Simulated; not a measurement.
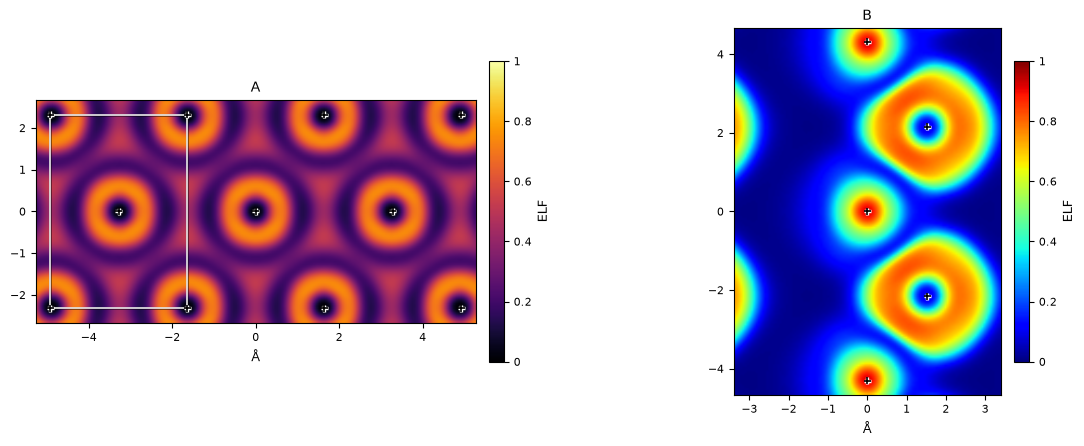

The electron localisation function of 2 systems, each on a plane through atoms (crosses mark nuclei in the plane).

These are results of Kohn-Sham DFT of a periodic cell, r2SCAN with rVV10, built-in PAW, not measurements.

System 1: Ta, the (101) plane of the conventional cell. Space group Im-3m.

```xyz
2
Lattice="3.2804 0.0000 0.0000 0.0000 3.2804 0.0000 0.0000 0.0000 3.2804" Properties=species:S:1:pos:R:3 pbc="T T T"
Ta    0.0000    0.0000    0.0000
Ta    1.6402    1.6402    1.6402
```

System 2: CdSe, the (110) plane of the conventional cell. Space group F-43m; a cell that goes back to a database of computed crystals (as listed there, or changed since), not necessarily the ambient phase.

```
Cd Se
1.0
     6.09933    0.00000    0.00000
     0.00000    0.00000   -6.09933
     0.00000    6.09933    0.00000
Cd Se
4 4
Direct
  0.50000 0.50000 0.00000
  0.00000 0.50000 0.50000
  0.00000 0.00000 0.00000
  0.50000 0.00000 0.50000
  0.25000 0.75000 0.25000
  0.75000 0.75000 0.75000
  0.75000 0.25000 0.25000
  0.25000 0.25000 0.75000
```

Q: Which map belongs to which system?

A: Panel A is system 1, Ta: the plane holds Ta. Ta–Ta (2.84 Å): the ELF is about 0.30 at the midpoint (no localised pair shows between them). Panel B is system 2, CdSe: the plane holds Cd and Se. Cd–Se (2.64 Å): the ELF is about 0.40 at the midpoint.

Of two timed runs behind this, the shorter took 3.6 s of wall time and the longer 4.2 s, on 1 to 2 threads of Intel Xeon 6975P-C (Granite Rapids) or Intel Xeon Platinum 8259CL (Skylake/Cascade Lake). Launch command of the longer: `dft run input.yaml --threads 2 --pin off --max-ram 5120MiB --backend cpu --events-out ev --progress --plain --runs-dir out`. The hosts were shared, so the times are rough. The program was a development build.
